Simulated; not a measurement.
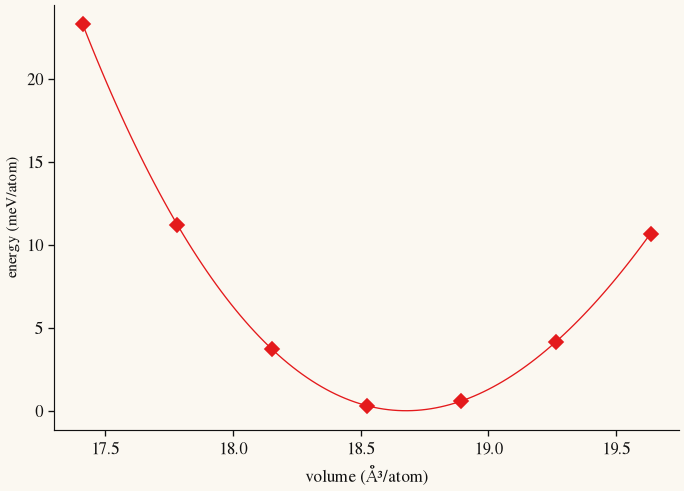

The figure shows the energy against volume for Ge, space group I4_1/amd (No. 141).

Structure:
```cif
data_structure
_symmetry_space_group_name_H-M 'P 1'
_symmetry_Int_Tables_number 1
_cell_length_a 3.8998
_cell_length_b 3.8998
_cell_length_c 3.8998
_cell_angle_alpha 97.377
_cell_angle_beta 97.377
_cell_angle_gamma 138.005
_cell_volume 37.05
loop_
_atom_site_label
_atom_site_type_symbol
_atom_site_fract_x
_atom_site_fract_y
_atom_site_fract_z
_atom_site_occupancy
Ge1 Ge 0.50000 0.50000 0.00000 1
Ge2 Ge 0.25000 0.75000 0.50000 1
```

Calculation: plane-wave DFT, no spin polarisation; energies at scaled volumes of the given cell, shape and fractions fixed, counted from the fit's minimum, third-order Birch-Murnaghan fit. Level: r2SCAN.

- k mesh: 11×11×11
- occupations: Fermi–Dirac
- smearing width: 0.05 eV
- potentials: built-in PAW
- wave cutoff: 500 eV
- density cutoff: 2000 eV

This calculation gives: equilibrium volume 18.68 Å³/atom and bulk modulus 76.5 GPa.

Now the level changes from r2SCAN to LDA. The second calculation uses wave cutoff 420.0 eV. Predict the effect.

The equilibrium volume falls from 18.68 to 17.94 Å³/atom (−4.0 %) and the bulk modulus rises from 76.5 to 82.5 GPa (+7.8 %).

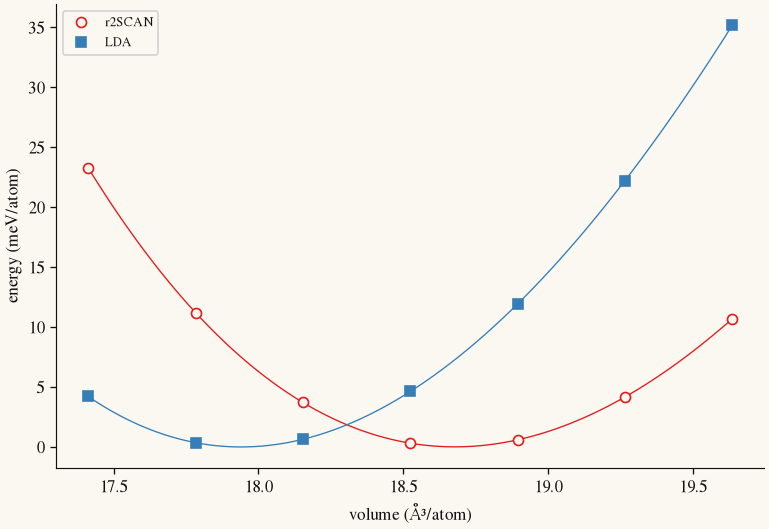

The two results together.

For both, limits of the calculation: the atomic fractions, and in a volume scan the shape, are frozen while scaling, which makes layered, chain and framework solids too stiff.

V0 and the bulk modulus come from third-order Birch–Murnaghan fits.

Wall-clock times with 2 atoms in the input: LDA single point (7 runs), 2.2 to 3.6 s each; r2SCAN single point (7 runs), 5.7 to 7.1 s each; LDA equation of state, 19 s; r2SCAN equation of state, 43 s. They ran on 2 threads of Arm Neoverse V1. The times give a sense of scale, and aren't a controlled comparison. The hosts were shared, and the program was a development build.
